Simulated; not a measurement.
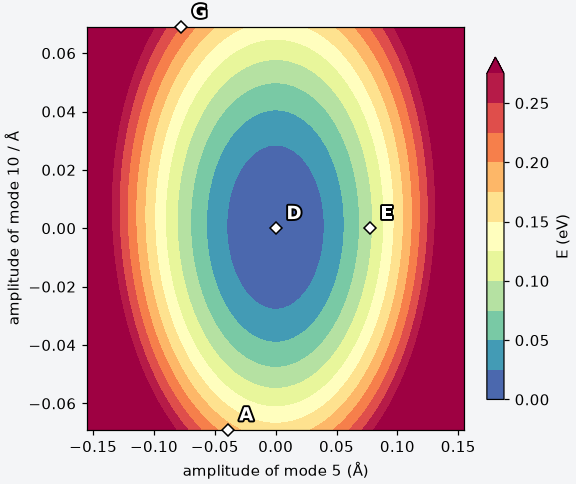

Al2O3 (R-3c, No. 167; 10 atoms in the cell). The energy is mapped over two normal modes frozen in (zone-centre modes of the 10-atom cell of this scan). The first coordinate is: amplitude of mode 5 (358 cm⁻¹), largest displacement; the second: amplitude of mode 10 (395 cm⁻¹), largest displacement. Nothing is relaxed (the cell and all other modes fixed). The scan uses a 9 × 9 grid. Points are written as (first, second). Energies are in eV per cell, from the lowest grid point. All numbers below come from an electronic-structure code, DFT PBE, scalar-relativistic, plane waves, PAW. Settings: cutoff 520 eV, k-mesh 6×6×6, gaussian smearing 0.05 eV, no spin polarisation.

The picture shows filled contours, one colour for all values above the top of the scale, lettered points. Between grid points the surface is interpolated.

Is A the lowest point of the computed grid?

Answer. No. A lies 0.186 eV above the lowest grid point, which is at (0.000 Å, 0.000 Å).

What kind of point is each of D, E: minimum, saddle, maximum or slope?

Answer. D: minimum; E: on a slope. (In these two coordinates alone; a stationary point may lie a little off the grid point.)

PAW datasets: the set soft_1.

The run behind this (10 atoms in its input) took 19 min on 4 threads of Arm Neoverse N1. The command was `dft run input.yaml --threads 4 --pin off --max-ram 8192MiB --backend cpu --events-out ev --progress --plain --runs-dir out`. The host was shared, so the time is rough. The program was a development build.
